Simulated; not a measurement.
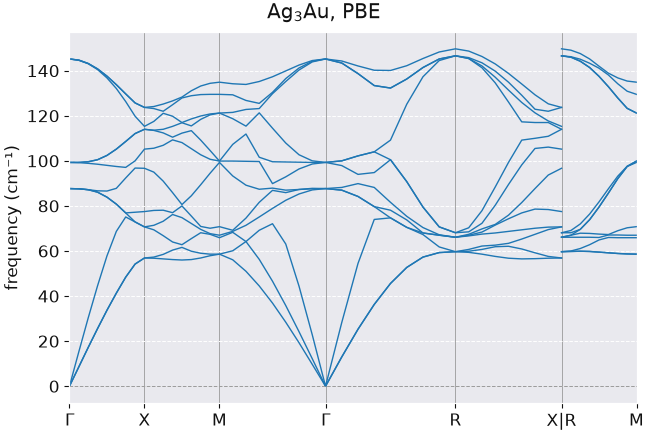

The picture above shows the phonon dispersion along Γ–X–M–Γ–R–X|R–M for Ag₃Au, space group Pm-3m (No. 221). Imaginary frequencies are drawn as negative.

Structure:
```xyz
4
Lattice="4.1750 0.0000 0.0000 0.0000 4.1750 0.0000 0.0000 0.0000 4.1750" Properties=species:S:1:pos:R:3 pbc="T T T"
Ag    2.0875    0.0000    2.0875
Ag    0.0000    2.0875    2.0875
Ag    2.0875    2.0875    0.0000
Au    0.0000    0.0000    0.0000
```

Computed with an electronic-structure code: harmonic phonon frequencies at points of high symmetry, interpolated from the force constants of a q mesh with the long-range term in polar insulators, imaginary frequencies are negative; plane waves with PAW datasets, Γ-centred k mesh. Level: PBE, no spin polarisation.

- wave cutoff: 420 eV
- k mesh: 10×10×10
- occupations: Fermi–Dirac
- smearing width: 0.15 eV
- volume relative to the relaxed cell: 1.02
- phonon method: linear response
- q mesh: 2×2×2

This calculation gives: highest frequency on the path 149.7 cm⁻¹ and lowest frequency at R 59.7 cm⁻¹.

Now the cell is compressed by 2.0 % in volume, to 17.84 Å³/atom. How do these quantities change?

The highest frequency on the path rises from 149.7 to 158.3 cm⁻¹ (+5.7 %) and the lowest frequency at R rises from 59.7 to 62.0 cm⁻¹ (+3.9 %). The shift of the highest frequency on the path amounts to a Grüneisen parameter of 2.82.

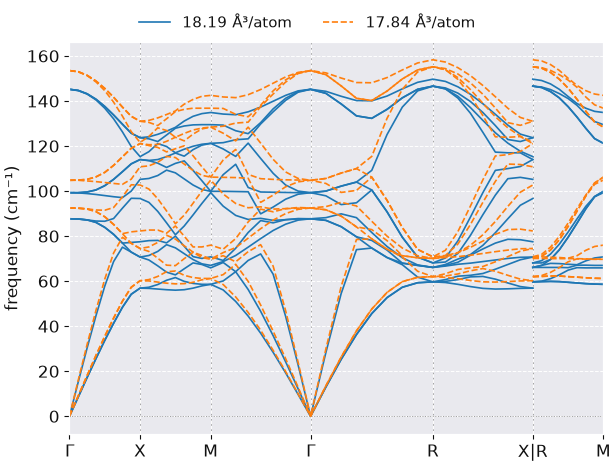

The two results together.

For both, limits of the calculation: metal sensitive to the k mesh.

Timing: of two timed runs behind this (PBE phonon), the shorter took 11 min of wall time and the longer 14 min, on 2 threads of AMD EPYC 7R43 (Zen 3). Launch command: `dft run input.yaml --threads 2 --pin off --max-ram 6144MiB --backend cpu --events-out ev --progress --plain --runs-dir out`. The hosts were shared, and the program was a development build.
